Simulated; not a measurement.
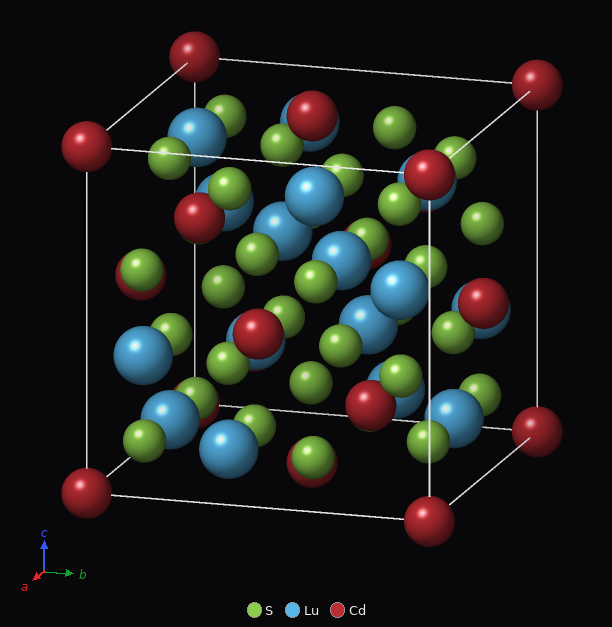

A spheres-only picture of a crystal structure, seen slightly off an axis. The conventional unit cell is outlined; an atom on or near a face, edge or corner is repeated at each equivalent position. Cell: a = 11.00 Å, b = 11.00 Å, c = 11.00 Å, α = 90.00°, β = 90.00°, γ = 90.00°.

Note that this is a structure as deposited in the Crystallography Open Database, scaled to 101.4 % of the listed volume, and that it hasn't been relaxed. It was run through an electronic-structure code as a DFT input.

**Caption:**

The stoichiometry is Lu$_{2}$CdS$_{4}$. It is face-centred cubic, space group Fd-3m (No. 227). Type of structure: spinel. Cell content: 16 Lu, 8 Cd, 32 S, that is 8 formula units. S bonds to three Lu and one Cd (about 2.7 Å to Lu, 2.4 Å to Cd). The coordination shell of Lu holds six S in an octahedral arrangement at about 2.7 Å. Cd bonds to four S in a tetrahedral arrangement at about 2.4 Å.

Calculation details: DFT, PAW plane waves, PBE; a basis cut at 420 eV, k-points about 0.25 Å⁻¹ apart, Fermi-Dirac smearing of 0.024 eV, no spin polarisation.

**What is the band gap, if any?**

A semiconductor at this level, with a gap of 1.03 eV on the k-mesh.

**What net charge does each kind of atom have (Bader)?**

Lu +1.93 e; Cd +0.92 e; S -1.19 e.

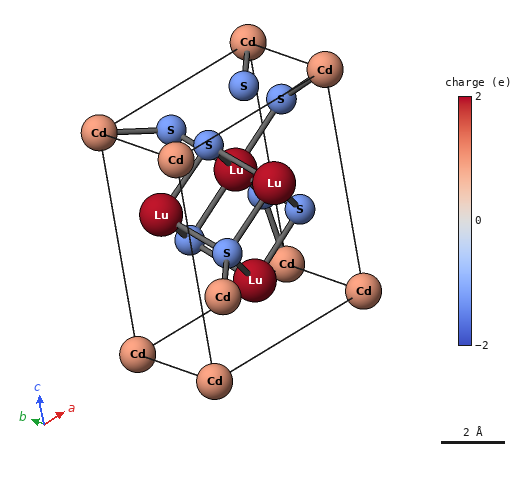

The atoms coloured by those charges. The run's cell of 14 atoms is drawn, so axes and origin can differ from the first picture.

**Is this an equilibrium geometry for the method given?**

No. The largest force is 1.43 eV/Å, on S. The pressure is 1.6 GPa, so the cell would expand.

The run behind this (14 atoms in its input) took 2.3 min of wall time on one thread (processor not recorded). The program was a development build.
